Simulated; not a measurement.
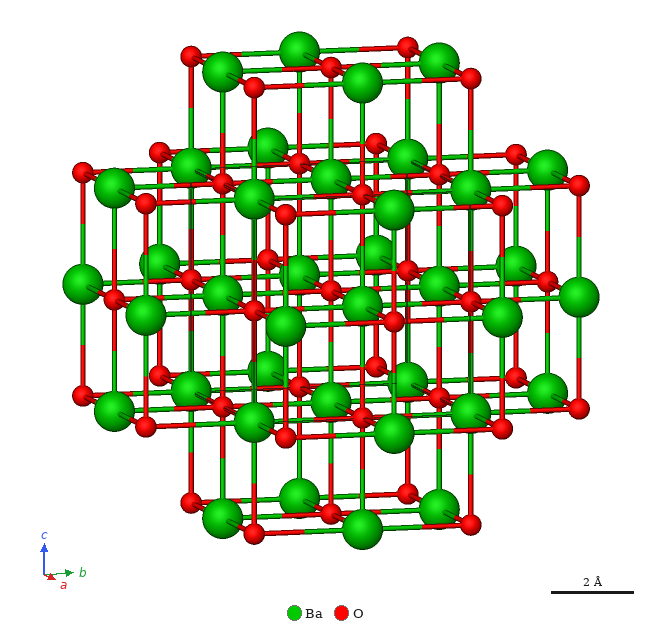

Drawn in the ball-and-stick manner and seen slightly off an axis. One conventional unit cell is framed, with atoms on its boundary repeated. Periodic images bonded to atoms of the box are shown as well.

BaO, rock salt (NaCl type), space group Fm-3m (No. 225), a = 5.544 Å, b = 5.544 Å, c = 5.544 Å, α = 90.00°, β = 90.00°, γ = 90.00°. Provenance: a structure listed in the Materials Project. Earlier steps of the study may have refined or changed the cell and positions. The program was used for an electronic-structure calculation on it.

This one geometry was computed with an electronic-structure code (DFT, plane waves, PAW) at six levels of theory: dielectric-dependent PBE0 (fraction 1/eps_inf of PBE), PBE0, HSE06, r2SCAN, LDA and PBE with spin-orbit coupling. It was relaxed beforehand with r2SCAN.

Question: Which level gives the highest pressure at this volume, and what does that say about its equilibrium volume?

Answer: Highest: PBE with spin-orbit coupling (1.1 GPa), which points to the largest equilibrium volume. Lowest, with the smallest volume: LDA (-4.5 GPa). Levels within 0.5 GPa of each other can't be told apart.

Question: How does the band gap change with the level of theory?

Answer: LDA: a gap of 1.91 eV, direct; PBE with spin-orbit coupling: a gap of 2.01 eV, direct; r2SCAN: a gap of 2.38 eV, direct; HSE06: a gap of 3.32 eV, direct; dielectric-dependent PBE0 (fraction 1/eps_inf of PBE): a gap of 3.96 eV, direct; PBE0: a gap of 4.05 eV, direct.

Question: Collect the results in a table.

Answer:
| level | cutoff (eV) | k-mesh of the run's cell | gap (eV) | pressure (GPa) |
| --- | --- | --- | --- | --- |
| dielectric-dependent PBE0 (fraction 1/eps_inf of PBE) | 420 | 6×6×6 | 3.96 | -0.4 |
| PBE0 | 420 | 6×6×6 | 4.05 | -0.5 |
| HSE06 | 420 | 6×6×6 | 3.32 | -0.5 |
| r2SCAN | 500 | 8×8×8 | 2.38 | 0.0 |
| LDA | 420 | 8×8×8 | 1.91 | -4.5 |
| PBE with spin-orbit coupling | 420 | 8×8×8 | 2.01 | 1.1 |

Gaps are taken on the k-mesh, the band path or extra points of each run.

Time and hardware: 6 timed runs behind this (inputs of 2 atoms) took 0.65 s to 1.8 min of wall time each (median 65 s), on 2 threads of AMD EPYC 7R13 (Zen 3), plus one NVIDIA H100 GPU for 4 of the runs. Among them: LDA single point, 0.65 s on 2 threads; r2SCAN single point, 1.4 s on 2 threads; PBE0 single point, 91 s on one NVIDIA H100 GPU, with 2 threads; HSE06 single point, 99 s on one NVIDIA H100 GPU, with 2 threads. The times give a sense of scale, and aren't a controlled comparison. The hosts were shared, and the program was a development build.
